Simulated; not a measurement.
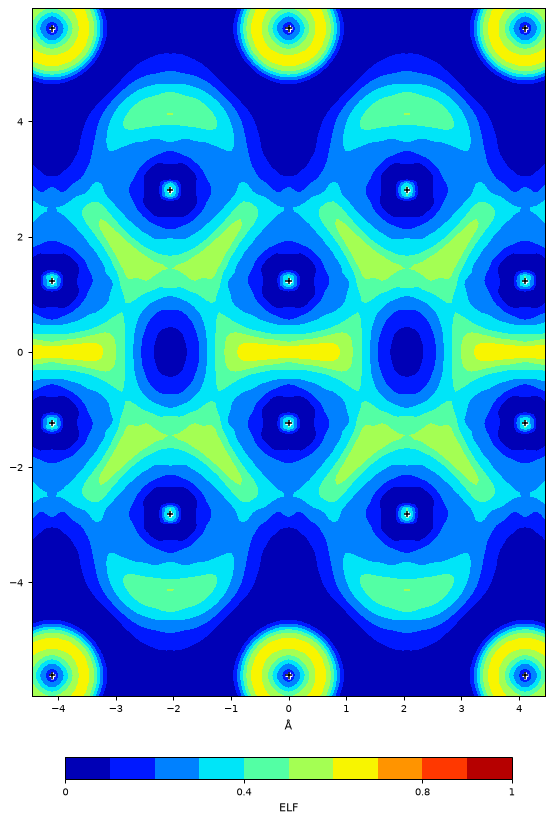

The electron localisation function on a plane through atoms (crosses mark nuclei in the plane).

The calculation used an electronic-structure code, DFT r2SCAN, scalar-relativistic, plane waves, PAW.

Candidates:
A. KCl, a = 4.39 Å, b = 4.39 Å, c = 6.52 Å, α = 90.00°, β = 90.00°, γ = 90.00°. Space group I4/mmm.
B. NaGa$_{4}$, a = 4.11 Å, b = 4.11 Å, c = 11.23 Å, α = 90.00°, β = 90.00°, γ = 90.00°. Space group I4/mmm; changed on purpose from its base cell (biaxial strain in the a-b plane, c and atoms relaxed: -2.0 %).

Question: Which candidate gave the map?

Answer: Candidate B: NaGa$_{4}$ on the (010) plane of the conventional cell, which holds Na and Ga. Ga–Ga (2.47 Å): the ELF peaks at about 0.65 between the atoms. Ga–Ga (2.59 Å): the ELF reaches about 0.55 near the midpoint.

Wall times: r2SCAN single point (2 atoms), 11 s; r2SCAN cell relaxation (10 atoms), 6.7 min. They ran on one thread of Arm Neoverse V1. The times give a sense of scale, and aren't a controlled comparison. The hosts were shared, and the program was a development build.
